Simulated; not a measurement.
# Energy of MoSi$_{2}$ along a strain of the cell

System: MoSi$_{2}$ (C2/m, 3 atoms in the cell).
Method: DFT PBE, scalar-relativistic, plane waves, PAW, PAW set soft_1, no spin polarisation.

The 6 runs differ only in the geometry, by a strain of the cell at fixed fractional positions. Against run 4, the strain is εxx = η and εyy = η. The structure derives from an entry of the Crystallography Open Database.

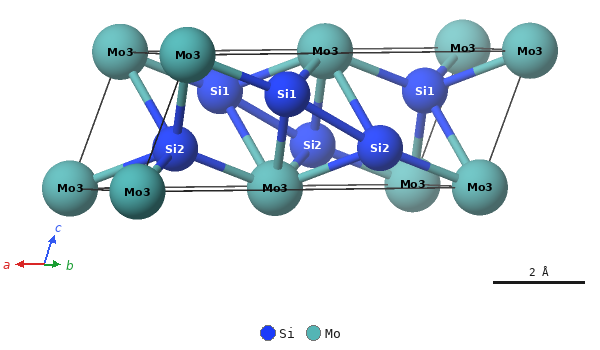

Figure 1. The structure of run 4 (ball-and-stick view of the cell 2 times as large as that of the calculation, set on its symmetry axes, seen at an oblique angle; atoms are numbered from 1 in the order of the input). An atom can appear more than once, as a periodic image.

**Input of run 4**
```yaml
crystal:
  lattice:
    - [-1.6298787326, 1.6298787326, 3.9366136217]
    - [1.6298787326, -1.6298787326, 3.9366136217]
    - [1.6298787326, 1.6298787326, -3.9366136217]
  atoms:
    - { symbol: Si, position: [0.3350971189, 0.2981058086, -0.0369913103] }
    - { symbol: Si, position: [0.6649028811, 0.7018941914, 0.0369913103] }
    - { symbol: Mo, position: [0.0, 0.0, 0.0] }
basis:
  ecutwfc: 420
kpoints:
  mp_grid: { grid: [18, 18, 18] }
hamiltonian:
  xc: pbe
  pseudopotentials: { kind: paw, paw: { folder: soft_1 } }
scf:
  occupations: { method: gaussian, width: 0.15 }
output:
  forces: true
  stress: true
  eigenvalues: true
```

Command:
```bash
dft run input.yaml --threads 2 --pin off --max-ram 4096MiB --backend cpu --events-out ev --progress --plain --runs-dir out
```

Lattice vectors (Å) and fractional positions of run 4:
```
  -1.629879    1.629879    3.936614
   1.629879   -1.629879    3.936614
   1.629879    1.629879   -3.936614
Si  0.335097  0.298106 -0.036991
Si  0.664903  0.701894  0.036991
Mo  0.000000  0.000000  0.000000
```

Run 2 differs from it as follows:
```diff
-    - [-1.6298787326, 1.6298787326, 3.9366136217]
-    - [1.6298787326, -1.6298787326, 3.9366136217]
-    - [1.6298787326, 1.6298787326, -3.9366136217]
+    - [-1.5870930084, 1.5870930084, 3.9366136217]
+    - [1.5870930084, -1.5870930084, 3.9366136217]
+    - [1.5870930084, 1.5870930084, -3.9366136217]
```

**Results, with one run withheld**

| run | strain parameter η (%) | free energy per atom, from the lowest run given (meV) | pressure (GPa) |
| --- | --- | --- | --- |
| 1 | −5.2600 | 89.89 | 21.83 |
| 2 | −2.6251 | ? | ? |
| 3 | −1.3125 | 0.00 | 1.81 |
| 4 | 0.0000 | 2.96 | −3.22 |
| 5 | 1.3224 | 19.74 | −7.61 |
| 6 | 2.6350 | 48.59 | −11.36 |

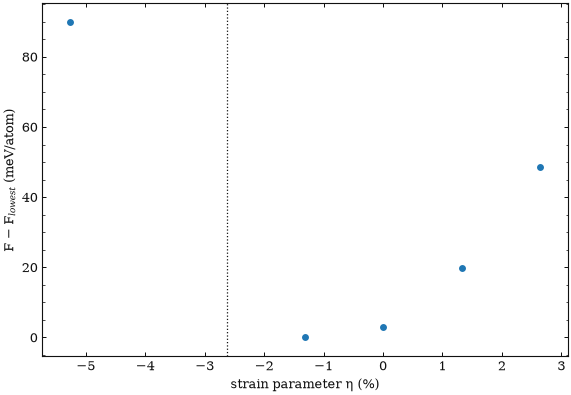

Figure 2. Free energy per atom of the runs given; the dotted line marks run 2.

What should run 2 give?

A cubic polynomial in the coordinate, fitted to the 5 runs given, misses them by at most 0.02 meV per atom. With x = η + 0.5230, it reads F = 0.040813 + 3.4018 x + 4.1632 x² − 0.11802 x³ (meV per atom). At run 2 it gives 12.38 meV per atom, and the run itself gives 12.28. The fit has its minimum at η = −0.9247 %.

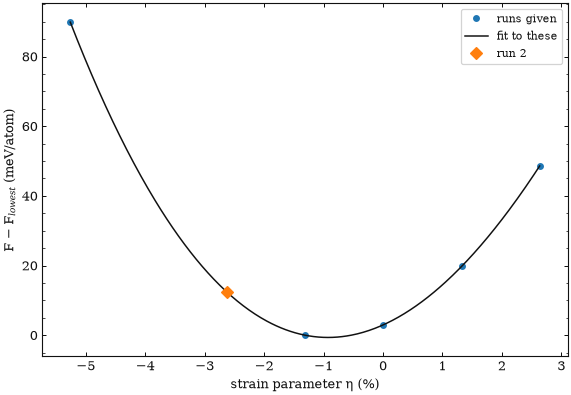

Figure 3. The fit and the withheld run.

**Output, shortened to warnings, some set-up lines, iterations and results (run 2)**
```
Basis set: ecut = 420 eV, 769 PW (Γ), FFT grids on a1+a3, a2+a3, a3, exchange–correlation on 48×48×64 points (8 copies of the dense FFT grid, shifted against one another)
Symmetry: 4 space group operations
k-points: 1550 of 5832
Initial density: superposition of atomic densities (chi_scale 0.1, normalization cell, long waves kept (reshape's long-wave potential 0.00 eV rms))
[...]
SCF iter   1: F=—  HF=-6230.175541 eV  |F-HF|=—  |Δ(HF+E_count)|=         —  Δρ=9.28e-2  dr2=5.17e0  ethr=3.10e-3  ⟨swp⟩=5.5  Hψ=136462  notcnv=0
SCF iter   2: F=—  HF=-6229.031242 eV  |F-HF|=—  |Δ(HF+E_count)|=    1.14e0  Δρ=3.13e-2  dr2=2.87e-1  ethr=3.10e-3  ⟨swp⟩=2.4  Hψ=58144  notcnv=0  defer=9
SCF iter   3: F=—  HF=-6228.987175 eV  |F-HF|=—  |Δ(HF+E_count)|=   4.41e-2  Δρ=1.52e-2  dr2=6.78e-2  ethr=1.31e-3  ⟨swp⟩=2.4  Hψ=34553  notcnv=0  defer=9
SCF iter   4: F=—  HF=-6228.975510 eV  |F-HF|=—  |Δ(HF+E_count)|=   1.17e-2  Δρ=2.50e-3  dr2=2.62e-3  ethr=3.08e-4  ⟨swp⟩=2.8  Hψ=35487  notcnv=0  defer=9
SCF iter   5: F=—  HF=-6228.974850 eV  |F-HF|=—  |Δ(HF+E_count)|=   6.59e-4  Δρ=3.27e-4  dr2=7.65e-5  ethr=1.19e-5  ⟨swp⟩=2.8  Hψ=38431  notcnv=0  defer=9
SCF iter   6: F=—  HF=-6228.974828 eV  |F-HF|=—  |Δ(HF+E_count)|=   2.25e-5  Δρ=3.37e-5  dr2=5.68e-7  ethr=3.48e-7  ⟨swp⟩=2.2  Hψ=29895  notcnv=0  defer=9
SCF iter   7: F=-6228.974828 eV  HF=-6228.974828 eV  |F-HF|=7.58e-9  |Δ(HF+E_count)|=   7.98e-8  Δρ=6.08e-6  dr2=1.66e-8  ethr=4.55e-10  ⟨swp⟩=6.0  Hψ=113007  notcnv=0
SCF 1 converged in 7 iterations: F = -6228.974828 eV  dr2 = 1.66e-8
SCF converged after 7 iterations
Free energy (F): -6228.974828 eV
Harris-Foulkes:  -6228.974828 eV  (|F-HF|=7.58e-9)
Internal energy: -6228.971911 eV  (E = F + TS)
E sigma→0 (E₀):  -6228.973370 eV
Entropy (-TS):   -0.002916 eV (-0.972 meV/atom)
Fermi energy:    16.276252 eV
--- Per-component energies (eV) ---
  E_band       = -41.846978
  E_kinetic    = 514.019847
  E_local      = -1124.951528  (includes V_loc(G=0)·N_el)
  E_nonlocal   = 192.966582
  E_hartree    = 430.643800
  E_xc         = -294.010705
  E_vxc        = -321.889386  (∫ρ·V_xc dr)
  E_paw        = -4235.264463  (= ΣΔE_a)
  E_vpaw       = -163.277100  (= ΣTr[D̂ρ^β])
  E_aug_tail   = 0.000120  (compensation charges beyond the density's cutoff)
  E_ewald      = -1712.375564
  E_smearing   = -0.002916  (= −TS)
  E_closure    = 0.000000  (closes the sum)
  Σ components = -6228.974828   (vs F -6228.974828, Δ=0.00e0)
--- Forces (eV/Å), atoms counted from 1 ---
  atom   1  Si     1.39480906     0.00000000     0.06900571
  atom   2  Si    -1.39480906     0.00000000    -0.06900571
  atom   3  Mo     0.00000000     0.00000000     0.00000000
  max |Σ_I F_I| component: 2.22e-16 eV/Å
--- Stress (GPa, compression-positive) ---
        8.072291       0.000000      -1.834976
        0.000000      10.319735       0.000000
       -1.834975       0.000000       4.398421
  P = ⅓ Tr σ = 7.5968 GPa (75.968 kbar)
```

Cost: 6 timed runs behind this (PBE single point; inputs of 3 atoms) needed 18 to 24 s of wall time each (median 23 s), on 2 threads of Arm Neoverse V2. The hosts were shared, so the times are rough. The program was a development build.
